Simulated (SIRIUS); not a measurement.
## SnTe: 7 runs along one coordinate

System: SnTe (Fm-3m, 2 atoms in the cell).
Method: Kohn-Sham DFT of a periodic cell, PBEsol, dojo-sr-pbesol-0.4.1-standard, no spin polarisation (SIRIUS 7.10.0).

The 7 runs differ only in the geometry, by an even scaling of the cell at fixed fractional positions. The structure derives from an entry of the Crystallography Open Database.

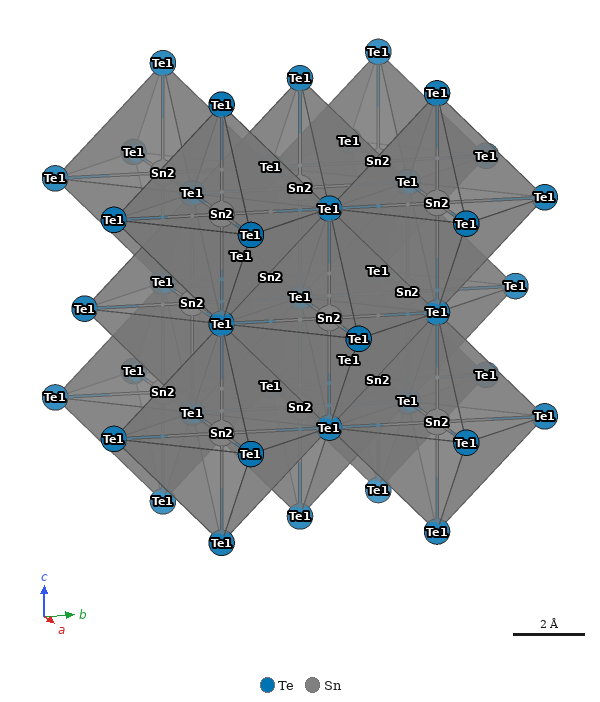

Figure 1. The structure of run 4 (polyhedral view of the cell 4 times as large as that of the calculation, set on its symmetry axes, seen slightly off an axis; polyhedra are completed across the faces of the cell; atoms are numbered from 1 in the order of the input).

**Input of run 4**
```
{
  "control": {
    "processing_unit": "cpu",
    "verbosity": 2,
    "num_bands_to_print": 23,
    "print_forces": true,
    "print_stress": true
  },
  "parameters": {
    "electronic_structure_method": "pseudopotential",
    "xc_functionals": ["XC_GGA_X_PBE_SOL", "XC_GGA_C_PBE_SOL"],
    "gk_cutoff": 9.0,
    "pw_cutoff": 18.0,
    "ngridk": [7, 7, 7],
    "shiftk": [0, 0, 0],
    "smearing": "fermi_dirac",
    "smearing_width": 0.0018374661,
    "num_bands": 23,
    "num_mag_dims": 0,
    "num_dft_iter": 100,
    "energy_tol": 1e-08,
    "density_tol": 1e-06
  },
  "iterative_solver": {
    "type": "davidson",
    "min_tolerance": 1e-09,
    "tolerance_scale": [0.1, 0.25]
  },
  "mixer": {
    "type": "anderson",
    "beta": 0.7,
    "max_history": 8
  },
  "settings": {
    "tol_ne": 1e-10,
    "pseudo_grid_cutoff": 6.5
  },
  "unit_cell": {
    "lattice_vectors": [
      [0.0, 0.707106781187, 0.707106781187],
      [0.707106781187, 0.0, 0.707106781187],
      [0.707106781187, 0.707106781187, 0.0]
    ],
    "lattice_vectors_scale": 8.4205719959,
    "atom_coordinate_units": "lattice",
    "atom_types": ["Te", "Sn"],
    "atom_files": {
      "Sn": "Sn.json",
      "Te": "Te.json"
    },
    "atoms": {
      "Te": [
        [0.5, 0.5, 0.5]
      ],
      "Sn": [
        [0.0, 0.0, 0.0]
      ]
    }
  }
}
```

Command:
```bash
upf_to_json Sn.upf
upf_to_json Te.upf
OMP_NUM_THREADS=1 sirius.scf --input=sirius.json --output=out.json --task=0
```

Lattice vectors (Å) and fractional positions of run 4:
```
   0.000000    3.150850    3.150850
   3.150850    0.000000    3.150850
   3.150850    3.150850    0.000000
Te  0.500000  0.500000  0.500000
Sn  0.000000  0.000000  0.000000
```

Run 6 has the same physical settings and fractional positions; its lattice vectors (Å) are:
```
   0.000000    3.192313    3.192313
   3.192313    0.000000    3.192313
   3.192313    3.192313    0.000000
```

**Results, with one run withheld**

| run | volume per atom (Å³) | free energy per atom, from the lowest run given (meV) | pressure (GPa) | gap on the mesh (eV) |
| --- | --- | --- | --- | --- |
| 1 | 29.404 | 14.38 | 2.92 | 0.63 |
| 2 | 30.030 | 5.29 | 1.72 | 0.67 |
| 3 | 30.656 | 0.65 | 0.64 | 0.68 |
| 4 | 31.281 | 0.00 | −0.32 | 0.67 |
| 5 | 31.907 | 2.91 | −1.18 | 0.66 |
| 6 | 32.532 | ? | ? | ? |
| 7 | 33.158 | 17.97 | −2.65 | 0.66 |

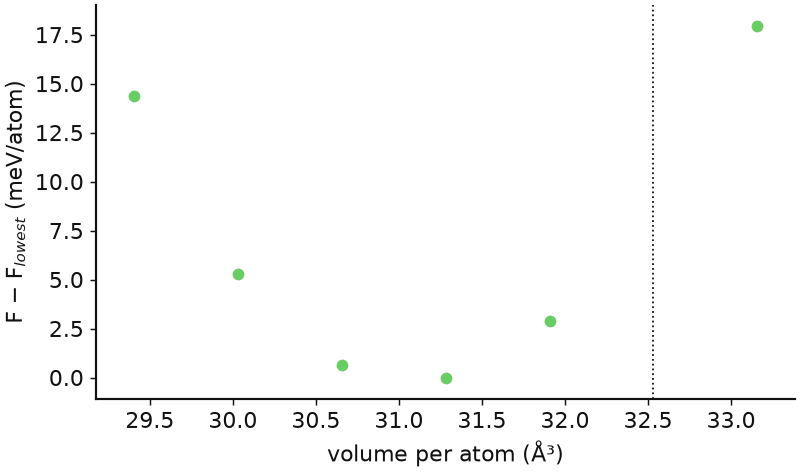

Figure 2. Free energy per atom of the runs given; the dotted line marks run 6.

Estimate the energy of run 6 from the others.

A cubic polynomial in V^(−2/3) (the Birch–Murnaghan form), fitted to the 6 runs given, misses them by under 0.01 meV per atom. With x = V^(−2/3) − 0.10126 Å⁻², it reads F = −0.19046 + 178.15 x + 1.0019e+06 x² + 2.4356e+06 x³ (meV per atom). At run 6 it gives 9.00 meV per atom, and the run itself gives 9.01. The slope of the fit gives a pressure −dF/dV of −1.94 GPa there, and the run prints −1.96 GPa. The fit has its minimum at 31.075 Å³ per atom, where V d²F/dV² gives 47 GPa: the bulk modulus at this level, since symmetry fixes the shape and the positions. The gap on the mesh lies between 0.63 eV (run 1) and 0.68 eV (run 3); run 6 has 0.66 eV. These are gaps of this functional on this mesh, which can miss the band edges; they aren't the measured gap.

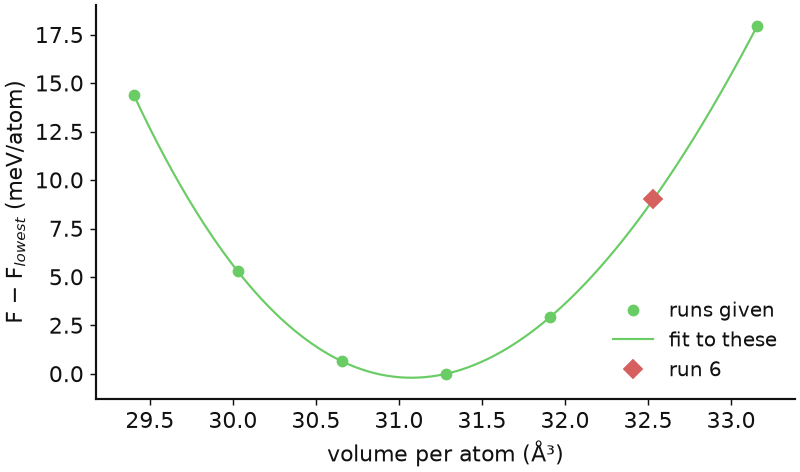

Figure 3. The fit and the withheld run.

**Some lines of the output (run 6)**
```
[...]
[find] Total energy                   :    -183.32999583 (Ha),    -366.65999166 (Ry)
[find] Free energy (E-TS)             :    -183.32999815 (Ha),    -366.65999629 (Ry)
[find] band gap (eV)                  :       0.65943466
[find] Efermi                         :       0.33903741
[find] Total energy                   :    -183.32999584 (Ha),    -366.65999168 (Ry)
[find] Free energy (E-TS)             :    -183.32999816 (Ha),    -366.65999631 (Ry)
[find] band gap (eV)                  :       0.65943099
[find] Efermi                         :       0.33903836
[find] Total energy                   :    -183.32999584 (Ha),    -366.65999169 (Ry)
[find] Free energy (E-TS)             :    -183.32999816 (Ha),    -366.65999632 (Ry)
[find] band gap (eV)                  :       0.65943152
[find] Efermi                         :       0.33903854
[find] band gap (eV)                  :       0.65943106
[find] Efermi                         :       0.33903852
```

Time and hardware: 7 timed runs behind this (PBEsol single point; inputs of 2 atoms) needed 52 to 62 s of wall time each (median 60 s), on one thread of Arm Neoverse V1. The hosts were shared with other jobs, which can slow a run.
